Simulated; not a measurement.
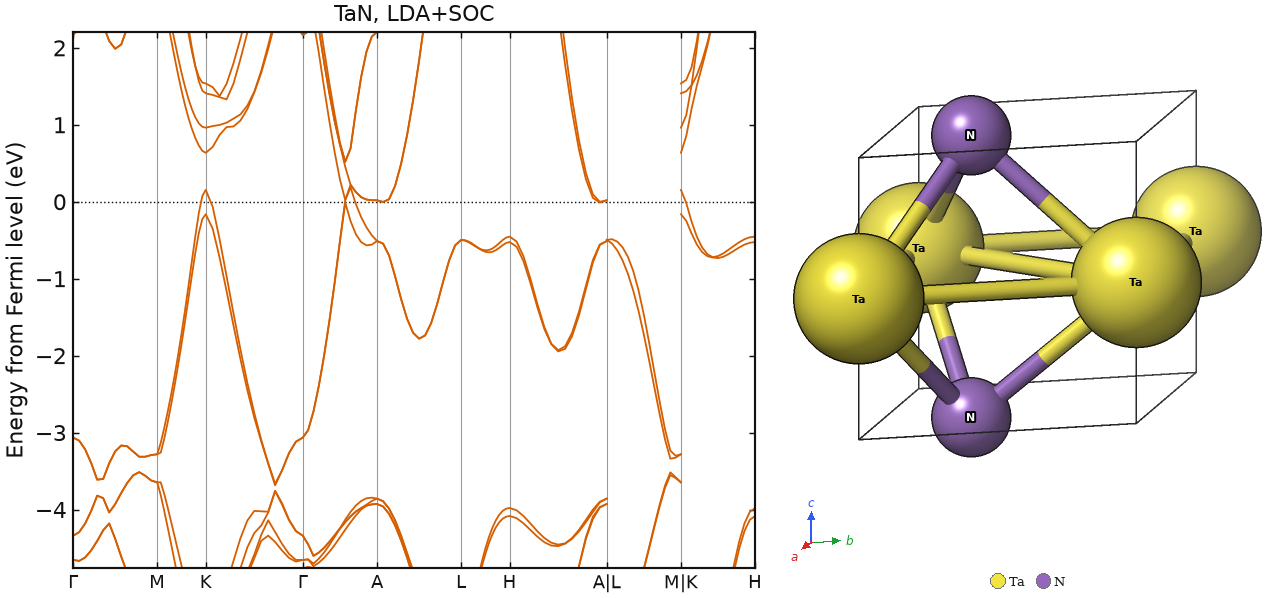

Band structure, beside the structure. Energies are counted from the Fermi level.

Input of the run:

```yaml
crystal:
  lattice:
    - [2.93800111, 0.0, 0.0]
    - [-1.46900055, 2.5443836, 0.0]
    - [0.0, 0.0, 2.88300221]
  atoms:
    - { symbol: Ta, position: [0.3333333333, 0.6666666667, 0.5] }
    - { symbol: "N", position: [0.0, 0.0, 0.0] }
hamiltonian:
  xc: lda
  pseudopotentials: { kind: paw_fr }
magnetization:
  noncollinear: true
  spin_orbit: true
kpoints:
  mp_grid: { grid: [7, 7, 7] }
  band_path:
    path:
      - [[0.0, 0.0, 0.0], [0.5, 0.0, 0.0], [0.3333333333, 0.3333333333, 0.0], [0.0, 0.0, 0.0], [0.0, 0.0, 0.5], [0.5, 0.0, 0.5], [0.3333333333, 0.3333333333, 0.5], [0.0, 0.0, 0.5]]
      - [[0.5, 0.0, 0.5], [0.5, 0.0, 0.0]]
      - [[0.3333333333, 0.3333333333, 0.0], [0.3333333333, 0.3333333333, 0.5]]
    npoints: 14
scf:
  occupations: { method: fermi_dirac, width: 0.05 }
  n_extra_bands: 6
output:
  forces: true
  stress: true
  eigenvalues: true
  fatbands: false
```

System: TaN, space group P-6m2, 2 atoms in the cell.

Method: LDA, built-in PAW, spin-orbit coupling, no magnetisation, 7×7×7 k mesh, 420 eV cutoff, Fermi-Dirac smearing of 0.05 eV.

Q: Is there a gap at the Fermi level?

A: A metal: bands cross the Fermi level along this path.

The bands touch or lie closer than the smearing at an even electron count, and semilocal functionals can close small gaps, so the real material need not be a metal. The PAW data sets were made with another functional. The k mesh is thin for a metal, so its Fermi level is uncertain by some hundredths of an eV. The cell is at −12 GPa in this functional. The usual form of TaN is the ε phase (P-62m). The cell was derived from a database entry in an earlier step, so it needn't be the measured one. Bands are joined in order of energy, so crossings between the computed points show as kinks or gaps.

Time and hardware: the LDA band structure with spin-orbit coupling behind this (2 atoms in its input) needed 4.8 s on 2 threads of Arm Neoverse V2, with a peak memory of 0.36 GiB. Command: `dft run input.yaml --threads 2 --pin off --max-ram 5632MiB --backend cpu --events-out ev --progress --plain --runs-dir out`. The host was shared, and the program was a development build.
